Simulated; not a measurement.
# GaAs: Be on a Ga site, part 2 of 4

A defect calculation: Be on a Ga site in GaAs, supercell of 54 sites, in the charges 0, -1.

DFT LDA, scalar-relativistic, plane waves, PAW. The steps go on from the part before.

## Step 6: Second relaxation

Contents of input.yaml:

```yaml
crystal:
  lattice:
    - [0.0, 2.8016907959, 2.8016907959]
    - [2.8016907959, 0.0, 2.8016907959]
    - [2.8016907959, 2.8016907959, 0.0]
  atoms:
    - { symbol: Ga, position: [0.0, 0.0, 0.0] }
    - { symbol: As, position: [0.75, 0.75, 0.75] }
basis:
  ecutwfc: 420
kpoints:
  mp_grid: { grid: [12, 12, 12] }
hamiltonian:
  xc: lda
scf:
  occupations: { method: gaussian, width: 0.02 }
output:
  forces: true
  stress: true
  eigenvalues: true
  write_density: true
  write_potential: true
  elf: true
  volumetric_format: npy
relax:
  adjacent_minimum: "off"
  f_tol: 0.005
  max_steps: 80
  cell: { stress_tol: 0.05 }
```

Started as:

```console
> dft run input.yaml --threads 8 --pin off --max-ram 20480MiB --backend cpu --events-out ev --progress --plain --runs-dir out
```

The program printed, shortened:

```text
Warning: RAYON_NUM_THREADS=8 ignored (pool sized by the plan → 8); use --threads N
[...]
Pseudopotentials: kind: paw
Pseudopotential: Ga, paw, valence charge 13, recommended cutoff 420 eV (normal), Ga.paw
Pseudopotential: As, paw, valence charge 15, recommended cutoff 420 eV (normal), As.paw
Functional definition: SPW92
[...]
Crystal: 2 atoms, lattice volume = 43.984 Å³
Basis set: ecut = 420 eV, 869 PW (Γ)
[...]
--- Relaxed structure (1 steps of the walk, 1 accepted, 1 SCFs on fresh bases) ---
  F+E_penalty+E_count = -8481.29756326 eV   max|allowed force component| = 1.110e-16 eV/Å   (the final SCF, on the basis selected at the relaxed cell)
  cell:  # Å, volume = 43.9836 Å³
    - [0.0, 2.8016907959, 2.8016907959]
    - [2.8016907959, 0.0, 2.8016907959]
    - [2.8016907959, 2.8016907959, 0.0]
  atoms:
    - { symbol: Ga, position: [0.0, 0.0, 0.0] }
    - { symbol: As, position: [0.7499999999999999, 0.7499999999999999, 0.7499999999999999] }
```

Wall time 4.5 s (8 threads of Intel Xeon at 2.50GHz (Skylake/Cascade Lake), shared host); peak memory 0.48 GiB.

Step by step:

| step | E - E(step 1) (eV/cell) | largest force component (eV/Å) | pressure (GPa) | volume (Å³) |
| --- | --- | --- | --- | --- |
| 1 | 0.0000 | 0.0000 | -0.01 | 43.98 |
| 2 | 0.0000 | 0.0000 | -0.01 | 43.98 |

Step 1 is the start. Step 2 repeats the geometry before it on a plane-wave basis chosen anew for that cell, so its energy need not be comparable with the rows above.

Lengths and angles in the start's conventional setting:

|  | before | after | change |
| --- | --- | --- | --- |
| a (Å) | 5.603 | 5.603 | 0.0 % |
| b (Å) | 5.603 | 5.603 | 0.0 % |
| c (Å) | 5.603 | 5.603 | 0.0 % |
| volume (Å³/atom) | 21.99 | 21.99 | 0.0 % |
| shortest distance (Å) | 2.426 | 2.426 | 0.0 % |
| space group (0.01 Å) | F-43m | F-43m | same |

The run keeps the 24 symmetry operations of the start, so it could not have lowered the symmetry.

Axes a, b and c in the maps are those of this run's conventional cell (a, b, c = 5.603, 5.603, 5.603 Å).

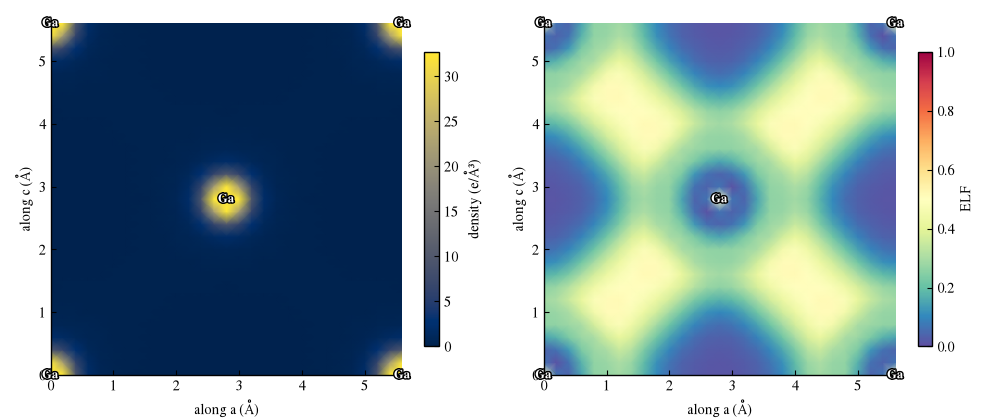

Density (left) and ELF (right) in a lattice plane of the grid's cell (edges 5.60 and 5.60 Å, at 0.000 of the third edge), which holds Ga. Only atoms in the plane are labelled; the density scale stops at 32.71 e/Å³. Both are smooth fields of the valence electrons: close to the nuclei they are not physical.

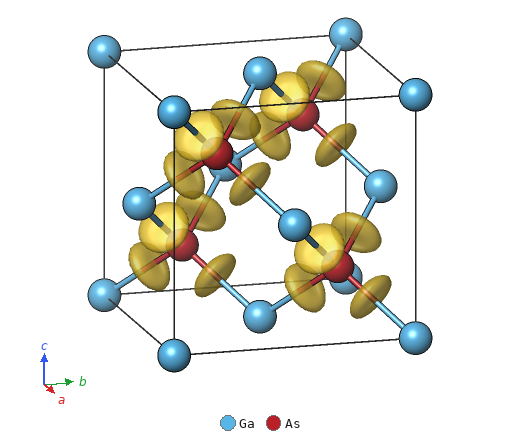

Surface of ELF = 0.70, drawn in one cell.

Maxima of ELF outside the ion cores: 0.76 on the As–Ga line, 1.0 Å from As.

## Step 7: Variant: occupations.method tetrahedron_uncorrected, width left out

input.yaml: that of step 6 with these lines changed.

```diff
@@ -15,11 +15,7 @@
 scf:
-  occupations: { method: gaussian, width: 0.02 }
+  occupations: { method: tetrahedron_uncorrected }
 output:
   forces: true
+  eigenvalues: true
   stress: true
-  eigenvalues: true
-  write_density: true
-  write_potential: true
-  elf: true
-  volumetric_format: npy
 relax:
```

Started as:

```console
> dft run input.yaml --threads 8 --pin off --max-ram 20480MiB --backend cpu --events-out ev --progress --plain --runs-dir out
```

The program printed, shortened:

```text
Warning: relax: with tetrahedron occupations the Hellmann–Feynman forces and the energy need not agree along the walk (scf.occupations.method in the input reference, under Limitations); prefer a smearing scheme for the relaxation and re-run the relaxed geometry with tetrahedron [...]
Warning: RAYON_NUM_THREADS=8 ignored (pool sized by the plan → 8); use --threads N
[...]
Pseudopotentials: kind: paw
Pseudopotential: Ga, paw, valence charge 13, recommended cutoff 420 eV (normal), Ga.paw
Pseudopotential: As, paw, valence charge 15, recommended cutoff 420 eV (normal), As.paw
[...]
--- Relaxed structure (1 steps of the walk, 1 accepted, 1 SCFs on fresh bases) ---
  F+E_penalty+E_count = -8481.29756326 eV   max|allowed force component| = 9.252e-17 eV/Å   (the final SCF, on the basis selected at the relaxed cell)
  cell:  # Å, volume = 43.9836 Å³
    - [0.0, 2.8016907959, 2.8016907959]
    - [2.8016907959, 0.0, 2.8016907959]
    - [2.8016907959, 2.8016907959, 0.0]
  atoms:
    - { symbol: Ga, position: [0.0, 0.0, 0.0] }
    - { symbol: As, position: [0.7499999999999999, 0.7499999999999999, 0.7499999999999999] }
```

It took 3.6 s on 8 threads of Intel Xeon at 2.50GHz (Skylake/Cascade Lake), shared host; peak memory 0.47 GiB.

```
    run     ending       energy change  pressure (GPa)  gap (eV)  force (eV/Å)  cycles   time
 step 6  converged                   0             0.0      0.49          0.00       -  4.5 s
variant  converged  0.0 meV/atom (σ→0)             0.0      0.49          0.00      11  3.6 s
```

The changed input (smearing) leaves the energy the same to the digits printed.

## Step 8: The gap over the whole zone of the host

input.yaml: that of step 6 with these lines changed.

```diff
@@ -10,4 +10,6 @@
   ecutwfc: 420
+  xc_grid: 2
 kpoints:
   mp_grid: { grid: [12, 12, 12] }
+  band_path: { path: [VBM, CBM], npoints: 2 }
 hamiltonian:
@@ -20,10 +22 @@
   eigenvalues: true
-  write_density: true
-  write_potential: true
-  elf: true
-  volumetric_format: npy
-relax:
-  adjacent_minimum: "off"
-  f_tol: 0.005
-  max_steps: 80
-  cell: { stress_tol: 0.05 }
```

Started as:

```console
> dft run input.yaml --threads 8 --pin off --max-ram 20480MiB --backend cpu --events-out ev --progress --plain --runs-dir out
```

The program printed, shortened:

```text
[...]
SCF converged after 6 iterations
Free energy (F): -8481.297564 eV
[...]
E sigma→0 (E₀):  -8481.297564 eV
Fermi energy:    8.481527 eV
[...]
--- Forces (eV/Å), atoms counted from 1 ---
  atom   1  Ga    -0.00000000     0.00000000    -0.00000000
  atom   2  As     0.00000000    -0.00000000    -0.00000000
[...]
--- Stress (GPa, compression-positive) ---
       -0.005718       0.000000      -0.000000
        0.000000      -0.005718       0.000000
       -0.000000       0.000000      -0.005718
  P = ⅓ Tr σ = -0.0057 GPa (-0.057 kbar)
--- Band table (eV; the first three rows and the last of 72) ---
  k-point 0: bands = ["-27.0885", "-27.0885", "-27.0885", "-27.0775", "-27.0775", "-6.7097", "-6.7097", "-6.7097", "-6.6249", "-6.6249", "-4.7399", "8.2379", "8.2379", "8.2379", "8.7242", "11.9334", "11.9334", "11.9334"]
[...]
```

Run time: 4.2 s. Hardware: 8 threads of Intel Xeon at 2.50GHz (Skylake/Cascade Lake), shared host; peak memory 0.46 GiB.

bands.tsv puts the valence top at k = (0.000, 0.000, 0.000) and the conduction bottom at (0.000, 0.000, 0.000) (fractions of the reciprocal vectors), 0.486 eV apart.

## Step 9: Screening of the host, by linear response

Contents of input.yaml:

```yaml
crystal:
  lattice:
    - [0.0, 2.8016907959, 2.8016907959]
    - [2.8016907959, 0.0, 2.8016907959]
    - [2.8016907959, 2.8016907959, 0.0]
  atoms:
    - { symbol: Ga, position: [0.0, 0.0, 0.0] }
    - { symbol: As, position: [0.75, 0.75, 0.75] }
basis:
  ecutwfc: 420
kpoints:
  mp_grid: { grid: [8, 8, 8] }
hamiltonian:
  xc: lda
scf:
  occupations: { method: fixed }
output: {}
phonons:
  method: dfpt
  dielectric: true
  rigid_motions: translations
```

Started as:

```console
> dft run input.yaml --threads 8 --pin off --max-ram 20480MiB --backend cpu --events-out ev --progress --plain --runs-dir out
```

The program printed:

```text
Warning: RAYON_NUM_THREADS=8 ignored (pool sized by the plan → 8); use --threads N
Engine: dft, x86_64-unknown-linux-gnu
Pseudopotentials: kind: paw
Pseudopotential: Ga, paw, valence charge 13, recommended cutoff 420 eV (normal), Ga.paw
Pseudopotential: As, paw, valence charge 15, recommended cutoff 420 eV (normal), As.paw
Functional definition: SPW92
  exchange = slater_x
  correlation = pw_c
Crystal: 2 atoms, lattice volume = 43.984 Å³
Basis set: ecut = 420 eV, 869 PW (Γ), exchange–correlation on 54×54×54 points (8 copies of the dense FFT grid, shifted against one another)
Bands: 18, of which v1, the nominal top of the filled ones, is band 14 counted from 1 (13 counted from 0)
Symmetry: 24 space group operations
k-points: 95 of 512 (irreducible under 4 space group operations, time reversal used)
Non-local potential: Ga, projectors of the file, l = 0: 2, l = 1: 2, l = 2: 3, l = 3: 1
Non-local potential: As, projectors of the file, l = 0: 2, l = 1: 2, l = 2: 3, l = 3: 1
PAW form: soft (Blöchl's): semilocal exchange-correlation on the pseudo side does not see the compensation charge
PAW frozen core: Ga, regenerated for the run's functional, and the local potential with it (the file was generated under x = pbe(κ = 0.804, μ = 0.2195149727645171), c = pbe(β = 0.06672455060314922))
PAW frozen core: As, regenerated for the run's functional, and the local potential with it (the file was generated under x = pbe(κ = 0.804, μ = 0.2195149727645171), c = pbe(β = 0.06672455060314922))
PAW one-centre angular grid: Ga, 590 points (default); XC on 64 Gauss nodes
PAW one-centre angular grid: As, 590 points (default); XC on 64 Gauss nodes
Initial density: superposition of atomic densities (neutral atoms: chi_scale 0, normalization atom), corrected by the library's trained network
Initial wavefunctions: pseudopotential atomic-orbital guess
Functional: x = slater, c = lda
SCF iter   1: F=—  HF=-8481.295364 eV  |F-HF|=—  |Δ(HF+E_count)|=         —  Δρ=5.04e-3  dr2=7.10e-3  ethr=1.77e-3  ⟨swp⟩=4.8  Hψ=7277  notcnv=0  defer=162
preconditioner: auto → none  [insulator: Δε(μ)=0.459 eV  Ē_g=15.599 eV  n_scr=14 (ndim 8)  ℏωp=23.8 eV  f_vac=0.078  ε∞_Penn≈3.3]
SCF iter   2: F=—  HF=-8481.292457 eV  |F-HF|=—  |Δ(HF+E_count)|=   2.91e-3  Δρ=2.51e-3  dr2=1.04e-3  ethr=2.54e-5  ⟨swp⟩=2.9  Hψ=3915  notcnv=0  defer=180
SCF iter   3: F=—  HF=-8481.292387 eV  |F-HF|=—  |Δ(HF+E_count)|=   7.05e-5  Δρ=6.91e-4  dr2=1.85e-4  ethr=3.71e-6  ⟨swp⟩=2.0  Hψ=2765  notcnv=0  defer=180
SCF iter   4: F=—  HF=-8481.292309 eV  |F-HF|=—  |Δ(HF+E_count)|=   7.80e-5  Δρ=2.57e-4  dr2=1.24e-5  ethr=6.60e-7  ⟨swp⟩=2.0  Hψ=2765  notcnv=0  defer=180
SCF iter   5: F=—  HF=-8481.292305 eV  |F-HF|=—  |Δ(HF+E_count)|=   3.36e-6  Δρ=1.56e-5  dr2=8.78e-8  ethr=4.42e-8  ⟨swp⟩=2.0  Hψ=2195  notcnv=0  defer=1
SCF iter   6: F=—  HF=-8481.292303 eV  |F-HF|=—  |Δ(HF+E_count)|=   1.97e-6  Δρ=4.12e-6  dr2=3.93e-9  ethr=3.14e-10  ⟨swp⟩=2.0  Hψ=2579  notcnv=0
SCF iter   7: F=—  HF=-8481.292303 eV  |F-HF|=—  |Δ(HF+E_count)|=  8.89e-10  Δρ=4.76e-7  dr2=4.89e-11  ethr=1.00e-12  ⟨swp⟩=5.9  Hψ=10263  notcnv=0
SCF iter   8: F=-8481.292303 eV  HF=-8481.292303 eV  |F-HF|=0.00e0  |Δ(HF+E_count)|=  4.37e-11  Δρ=4.48e-8  dr2=5.08e-13  ethr=1.00e-12  ⟨swp⟩=5.4  Hψ=7441  notcnv=0
SCF 1 converged in 8 iterations: F = -8481.292303 eV  dr2 = 5.08e-13
DFPT response loops at Γ: preconditioner auto → none (the input reference at scf.mixing.eps_inf says where Resta's filter doesn't serve); β = 0.50; Broyden in place of MSR1
── the response to a field inside a basis, on 10×10×10 k-points: an SCF that follows is theirs, and a resumed run solves both again ──
Bands: 15, of which v1, the nominal top of the filled ones, is band 14 counted from 1 (13 counted from 0)
k-points: 110
[... 2 lines left out ...]
Eigensolver: Dense (110 Hₖ)
[... 5 lines left out ...]
SCF 1 converged in 4 iterations: F = -8481.295912 eV  dr2 = 1.53e-8
DFPT response loops at Γ: mixed as the last ones told, above
WARN: field response: ε∞ stands inside a basis, on 10×10×10 points; the force constants stand on the 8×8×8 k-mesh, whose period is 8.76 times the interband length at k = (0.0000, 0.0000, 0.0000), direct gap 0.485 eV, under 14: take them and everything formed from them as unconverged, and compare with a denser kpoints.mp_grid
SCF converged after 8 iterations
Free energy (F): -8481.292303 eV
Harris-Foulkes:  -8481.292303 eV  (|F-HF|=0.00e0)
Internal energy: -8481.292303 eV  (E = F + TS)
E sigma→0 (E₀):  -8481.292303 eV
Fermi energy:    8.240420 eV
--- Per-component energies (eV) ---
  E_band       = -314.981719
  E_kinetic    = 220.951556
  E_local      = -3887.832306  (includes V_loc(G=0)·N_el)
  E_nonlocal   = -238.556982
  E_hartree    = 1958.306130
  E_xc         = -148.314450
  E_vxc        = -138.899835  (∫ρ·V_xc dr)
  E_paw        = -3666.687472  (= ΣΔE_a)
  E_vpaw       = -187.256344  (= ΣTr[D̂ρ^β])
  E_aug_tail   = -0.000107  (compensation charges beyond the density's cutoff)
  E_ewald      = -2722.962382
  E_core_change = 3.803710  (= ΣΔE_core)
  E_smearing   = -0.000000  (= −TS)
  E_closure    = -0.000000  (closes the sum)
  Σ components = -8481.292303   (vs F -8481.292303, Δ=0.00e0)
--- Band table (eV; the first three rows and the last of 95) ---
  k-point 0: bands = ["-27.0836", "-27.0836", "-27.0836", "-27.0725", "-27.0725", "-6.7114", "-6.7114", "-6.7114", "-6.6266", "-6.6266", "-4.7378", "8.2404", "8.2404", "8.2404", "8.7255", "11.9337", "11.9337", "11.9337"]
  k-point 1: bands = ["-27.0835", "-27.0834", "-27.0834", "-27.0725", "-27.0725", "-6.7266", "-6.7075", "-6.7075", "-6.6269", "-6.6269", "-4.5483", "6.2183", "7.9927", "7.9927", "9.8076", "12.2936", "12.2936", "12.4007"]
  k-point 2: bands = ["-27.0834", "-27.0831", "-27.0831", "-27.0724", "-27.0724", "-6.7596", "-6.6991", "-6.6991", "-6.6264", "-6.6264", "-4.0191", "3.9863", "7.5334", "7.5334", "9.6293", "12.8209", "12.8209", "14.1856"]
  k-point 94: bands = ["-27.0833", "-27.0828", "-27.0815", "-27.0727", "-27.0718", "-6.8195", "-6.6773", "-6.6637", "-6.6384", "-6.6230", "-2.0631", "1.4376", "4.5570", "4.7475", "12.8925", "12.9008", "13.6266", "14.2074"]
--- Phonons (Γ-DFPT): 2 representative perturbations + reference, on 95 of 512 k-points (Σ response iterations 6) ---
  k mesh reduced under 4 symmetry operations, with k and −k counted as one. Each operation leaves every solved perturbation unchanged. A smaller set is not considered because the run solves the response to a homogeneous field
  ASR residual: 4.549e-5 → 0.000e0 eV/Å²; symmetrization residual: 5.351e-6 eV/Å²
  ASR residual per site (eV/Å²): 4.55e-5 3.49e-5
  Γ frequencies (cm⁻¹): 0.00 0.00 0.00 268.90 268.90 268.90
  ε∞ (high-frequency dielectric tensor):
       14.004359     0.000000     0.000000
        0.000000    14.004359     0.000000
        0.000000     0.000000    14.004359
  ε⁰ (static dielectric tensor: ions relaxed, cell fixed):
       15.825606     0.000000     0.000000
        0.000000    15.825606     0.000000
        0.000000     0.000000    15.825606
  ε⁰ − ε∞ (ionic part):
        1.821247     0.000000     0.000000
        0.000000     1.821247    -0.000000
        0.000000    -0.000000     1.821247
  softest optical mode at Γ: 268.90 cm⁻¹; the repairs (sum rule, projections) moved no ω² at Γ by more than (0.55 cm⁻¹)²
  Born effective charges Z* (e; rows j = field, columns β = displacement):
    site 0:
         2.06185    0.00000    0.00000
         0.00000    2.06185    0.00000
        -0.00000    0.00000    2.06185
    site 1:
        -2.06185   -0.00000   -0.00000
        -0.00000   -2.06185   -0.00000
         0.00000   -0.00000   -2.06185
  Z* charge neutrality: 4.058e-5 e pre-enforcement
  solved inside a basis spanned on kpoints, on 10×10×10 k-points transformed towards the longest dipole: ε∞ is read to err by 4.0e-2, Z* by 1.6e-2 e (field_mesh: kpoints solves on kpoints); Z* is corrected for what the basis lacks
  optical modes at Γ without the LO–TO term, one row a degenerate level:
      ω (cm⁻¹)  modes    IR ((D/Å)²/amu)
        268.90      3             8.1474
  optical modes at Γ + LO–TO along q̂ = [1.0000, 0.0000, 0.0000]:
      ω (cm⁻¹)  modes    IR ((D/Å)²/amu)
        268.90      2             5.4316
        285.86      1             2.7158
  optical modes at Γ + LO–TO along q̂ = [0.0000, 1.0000, 0.0000]:
      ω (cm⁻¹)  modes    IR ((D/Å)²/amu)
        268.90      2             5.4316
        285.86      1             2.7158
  optical modes at Γ + LO–TO along q̂ = [0.0000, 0.0000, 1.0000]:
      ω (cm⁻¹)  modes    IR ((D/Å)²/amu)
        268.90      2             5.4316
        285.86      1             2.7158
```

It took 28 s on 8 threads of Intel Xeon at 2.50GHz (Skylake/Cascade Lake), shared host; peak memory 0.74 GiB.

The static tensor (mean 15.83) goes into the defect inputs, where it screens the image charges.

[end of part 2 of 4]
